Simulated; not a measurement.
Input file:

```
crystal:
  lattice:
    - [6.1122767729, -1.8708273909, 0.0]
    - [6.1122767729, 1.8708273909, 0.0]
    - [-1.9153839319, 0.0, 6.2864893037]
  atoms:
    - { symbol: Ti, position: [0.900071, 0.900071, 0.289602] }
    - { symbol: Ti, position: [0.195286, 0.195286, 0.283762] }
    - { symbol: Ti, position: [0.099929, 0.099929, 0.710398] }
    - { symbol: Ti, position: [0.804714, 0.804714, 0.716238] }
    - { symbol: O, position: [0.361931, 0.361931, 0.293397] }
    - { symbol: O, position: [0.2634885, 0.2634885, 0.6525] }
    - { symbol: O, position: [0.8671885, 0.8671885, 0.995291] }
    - { symbol: O, position: [0.7365115, 0.7365115, 0.3475] }
    - { symbol: O, position: [0.9416475, 0.9416475, 0.630021] }
    - { symbol: O, position: [0.1328115, 0.1328115, 0.004709] }
    - { symbol: O, position: [0.638069, 0.638069, 0.706603] }
    - { symbol: O, position: [0.0583525, 0.0583525, 0.369979] }
hamiltonian:
  xc: pbe
  pseudopotentials: { kind: paw }
  dispersion: d4
kpoints:
  mp_grid: { grid: [8, 8, 4] }
scf:
  occupations: { method: fermi_dirac, width: 0.05 }
output:
  forces: true
  stress: true
  eigenvalues: true
  write_density: true
  write_potential: true
  elf: true
  volumetric_format: npy
```

Command:

```sh
dft run input.yaml --threads 2 --pin off --max-ram 5120MiB --backend cpu --events-out ev --progress --plain --runs-dir out
```

Below, planes, directions and counts refer to the conventional cell (a = 12.22 Å, b = 3.74 Å, c = 6.57 Å, α = 90.00°, β = 106.95°, γ = 90.00°).

Space group C2/m; a cell that goes back to a database of computed crystals (as listed there, or changed since), not necessarily the ambient phase.

The calculation used Kohn-Sham DFT of a periodic cell, PBE with D4, built-in PAW.

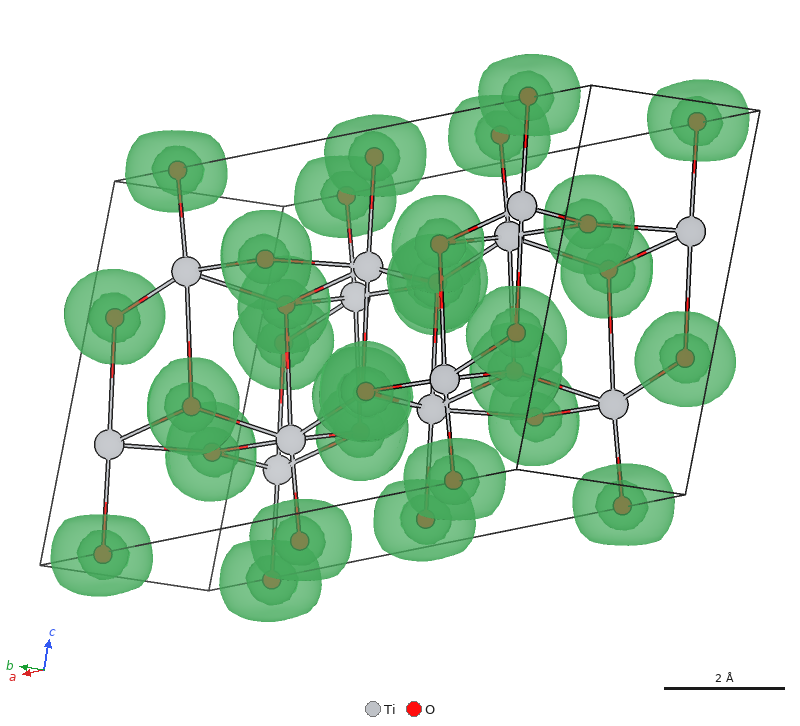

TiO2. Isosurface of the electron localisation function at 0.75 (green), seen at an oblique angle. Only the valence region is drawn (cores and ρ < 0.01 e/Å³ removed). Sticks mark near contacts.

In a PAW calculation such maps are meaningful between the atoms, not at the nuclei.

Identify the bonds, lone pairs and shells in this picture.

The surface consists of 16 regions wrapped around O (the valence shell of each), counted in one cell of 24 atoms. Any copies at cell faces, edges or corners count once. Along the contacts the grid gives the following. Ti–O (1.77 Å): the ELF peaks at about 0.80 in the valence shell of O, 0.5 Å from its nucleus, and is about 0.25 at the midpoint (no shared electron pair shows on this line). Ti–O (1.85 Å): the ELF peaks at about 0.80 in the valence shell of O, 0.6 Å from its nucleus, and is about 0.25 at the midpoint; no shared electron pair shows on this line.

Timing: the PBE+D4 single point behind this (12 atoms in its input) needed 22 s on 2 threads of Arm Neoverse V2, with a peak memory of 0.76 GiB. The host was shared, so the time is rough. The program was a development build.
